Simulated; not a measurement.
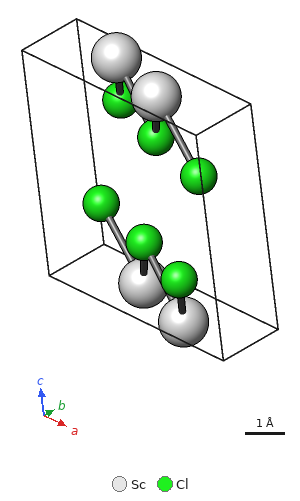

Starting frame of a dynamics run of an 8-atom cell of ScCl$_{3}$ (set up in R-3). The picture is a ball-and-stick view of the simulation cell, seen slightly off an axis. Bonds to atoms that aren't drawn are left out.

The calculation used an electronic-structure code, DFT, PAW plane waves, PBE.

Input
```yaml
crystal:
  lattice:
    - [6.46936167, 0.0, 0.0]
    - [-3.23468084, 5.60263155, -1.71e-06]
    - [0.0, -3.73508587, 6.01541514]
  atoms:
    - { symbol: Sc, position: [0.3333, 0.6666, 0.9999] }
    - { symbol: Sc, position: [0.6667, 0.3334, 0.0001] }
    - { symbol: Cl, position: [0.7334, 0.1572, 0.2373] }
    - { symbol: Cl, position: [0.0801, 0.8135, 0.2373] }
    - { symbol: Cl, position: [0.4238, 0.5039, 0.2373] }
    - { symbol: Cl, position: [0.2666, 0.8428, 0.7627] }
    - { symbol: Cl, position: [0.9199, 0.1865, 0.7627] }
    - { symbol: Cl, position: [0.5762, 0.4961, 0.7627] }
kpoints:
  mp_grid: { grid: [3, 3, 3] }
magnetization:
  spin_polarized: false
scf:
  occupations: { method: cold, width: 0.15 }
  algorithm: direct_min
  initial_density: { chi_scale: 0.1 }
hamiltonian:
  pseudopotentials: { kind: paw }
  xc: pbe
basis:
  ecutwfc: 420
md:
  timestep: 1.0
  n_steps: 40
  ensemble: npt_langevin
  temperature: 100.0
  initial_velocities: maxwell_boltzmann
  seed: 57192
  pressure: 1.0
```

Run as
```bash
dft run input.yaml --threads 2 --pin off --max-ram 2560MiB --backend cpu --events-out ev --progress --plain --runs-dir out
```

> What does the trajectory do?

Over the second half the temperature averages 78 K (spread ±13 K). The potential energy still changes at the end, so equilibrium isn't shown. The pressure hasn't settled at its target of 1.0 GPa. The potential energy in the second half lies on average 11.7 meV per atom above the first frame. The mean pressure there is 3.3 GPa. The volume ends −5.1 % from the start. Root-mean-square distances from the starting positions over the second half, with the common drift of all atoms taken out: Sc 0.06 Å, Cl 0.05 Å. The run lasts only 40 fs, too short to tell vibration from diffusion. The conserved quantity stays between −0.062 and 0.0089 meV per atom of its start. A straight-line fit has a slope that amounts to −0.00029 meV per atom over 40 fs (under 0.1 % of the mean kinetic energy), and the ripple about it is 1.5 % of the kinetic energy's fluctuation. With a drift under 2 % and a ripple under 7 %, the integration is accurate.

Along the run (each row but the first and the last is the mean over the interval that it begins):

| time (fs) | potential energy (meV/atom) | T (K) | p (GPa) |
| --- | --- | --- | --- |
| 0.0 | 0.0 | 88 | -2.0 |
| 6.0 | -5.4 | 88 | -0.8 |
| 12.0 | -2.8 | 86 | 1.3 |
| 18.0 | 11.7 | 66 | 3.5 |
| 24.0 | 20.0 | 69 | 4.4 |
| 30.0 | 11.1 | 89 | 3.3 |
| 36.0 | 3.3 | 85 | 2.2 |

The paths of the atoms, magnified 5 times:

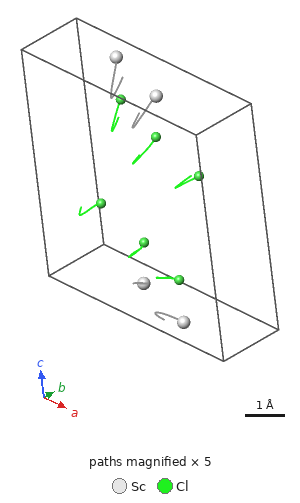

Cost: 120 s on 2 threads of Intel(R) Xeon(R) 6975P-C (Granite Rapids), with other jobs on the host, peak memory 0.62 GiB.
